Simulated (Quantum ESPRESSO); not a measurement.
**Ca: 7 runs along one coordinate**

System: Ca (1 atom in the cell).
Method: Kohn-Sham DFT of a periodic cell, rev-vdW-DF2, PseudoDojo 0.4.1 SR PBE standard, no spin polarisation (Quantum ESPRESSO 7.5).

The 7 runs differ only in the geometry, by an even scaling of the cell at fixed fractional positions. The structure derives from an entry of the Crystallography Open Database.

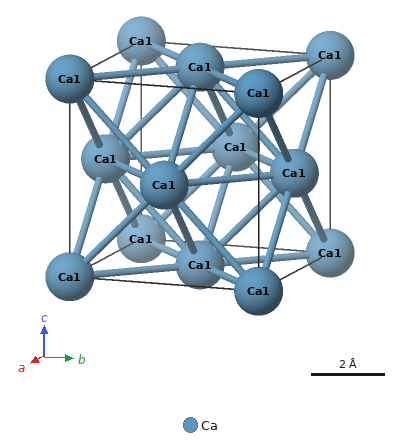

Figure 1. The structure of run 4 (ball-and-stick view of the cell 4 times as large as that of the calculation, set on its symmetry axes, seen slightly off an axis; atoms are numbered from 1 in the order of the input).

## Input of run 4
```
&CONTROL
  calculation = 'scf'
  prefix = 'pwscf'
  outdir = './tmp'
  pseudo_dir = './pseudo'
  tprnfor = .true.
  tstress = .true.
  disk_io = 'nowf'
/
&SYSTEM
  ibrav = 0
  nat = 1
  ntyp = 1
  ecutwfc = 68
  nbnd = 10
  input_dft = 'vdw-df2-b86r'
  occupations = 'smearing'
  smearing = 'fd'
  degauss = 0.00367493
/
&ELECTRONS
  conv_thr = 2d-10
  electron_maxstep = 120
  mixing_beta = 0.5
/
ATOMIC_SPECIES
Ca    40.0780 Ca.upf
CELL_PARAMETERS angstrom
   0.0000000000    2.7942000000    2.7942000000
   2.7942000000    0.0000000000    2.7942000000
   2.7942000000    2.7942000000    0.0000000000
ATOMIC_POSITIONS crystal
Ca     0.0000000000    0.0000000000    0.0000000000
K_POINTS automatic
8 8 8 0 0 0
```

Command:
```bash
OMP_NUM_THREADS=1 pw.x -in pw.in > pw.out
```

Run 3 differs from it as follows:
```diff
-   0.0000000000    2.7942000000    2.7942000000
-   2.7942000000    0.0000000000    2.7942000000
-   2.7942000000    2.7942000000    0.0000000000
+   0.0000000000    2.7754464148    2.7754464148
+   2.7754464148    0.0000000000    2.7754464148
+   2.7754464148    2.7754464148    0.0000000000
```

## Results, with one run withheld

| run | volume per atom (Å³) | free energy per atom, from the lowest run given (meV) | pressure (GPa) |
| --- | --- | --- | --- |
| 1 | 41.014 | 0.00 | −0.20 |
| 2 | 41.886 | 1.95 | −0.55 |
| 3 | 42.759 | ? | ? |
| 4 | 43.632 | 11.14 | −1.16 |
| 5 | 44.504 | 18.03 | −1.41 |
| 6 | 45.377 | 26.26 | −1.64 |
| 7 | 46.250 | 35.70 | −1.85 |

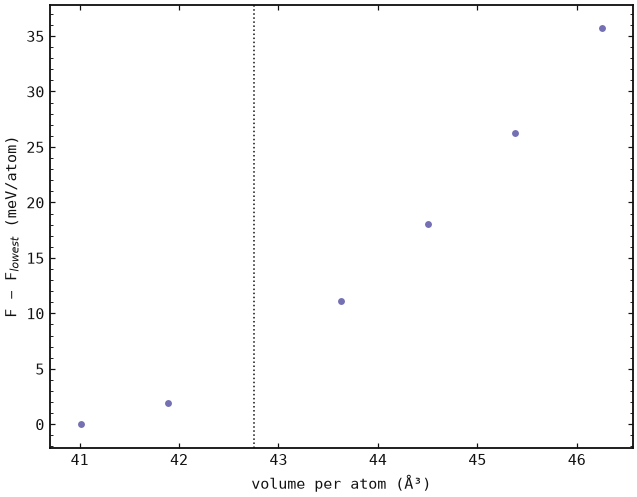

Figure 2. Free energy per atom of the runs given; the dotted line marks run 3.

Fit the runs given and predict run 3.

A cubic polynomial in V^(−2/3) (the Birch–Murnaghan form), fitted to the 6 runs given, misses them by under 0.01 meV per atom. With x = V^(−2/3) − 0.08059 Å⁻², it reads F = 11.696 − 5883.7 x + 7.2816e+05 x² − 6.7159e+05 x³ (meV per atom). At run 3 it gives 5.72 meV per atom, and the run itself gives 5.72. The slope of the fit gives a pressure −dF/dV of −0.85 GPa there, and the run prints −0.87 GPa. The fit has no minimum inside this range.

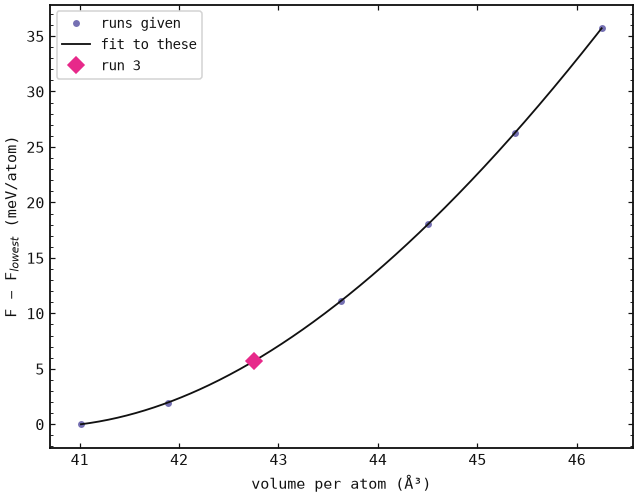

Figure 3. The fit and the withheld run.

## Some lines of the output (run 3)
```
[...]
     unit-cell volume          =     288.5527 (a.u.)^3
     number of k points=    29  Fermi-Dirac smearing, width (Ry)=  0.0037
     total energy              =     -77.45890348 Ry
     total energy              =     -77.45916559 Ry
     total energy              =     -77.45920382 Ry
     total energy              =     -77.45920701 Ry
     total energy              =     -77.45920711 Ry
     total energy              =     -77.45920713 Ry
     the Fermi energy is     4.8230 ev
!    total energy              =     -77.45920713 Ry
     The total energy is F=E-TS. E is the sum of the following terms:
     Computing stress (Cartesian axis) and pressure
          total   stress  (Ry/bohr**3)                   (kbar)     P=       -8.69
```

Notes: Also noted for this run: potentials made for another functional. Points of doubt noted for this run: potentials made for another functional.

Timing: 7 timed runs behind this (rev-vdW-DF2 single point) took 72 to 74 s of wall time each (median 73 s), on one thread of Arm Neoverse V1. The hosts were shared, so the times are rough.
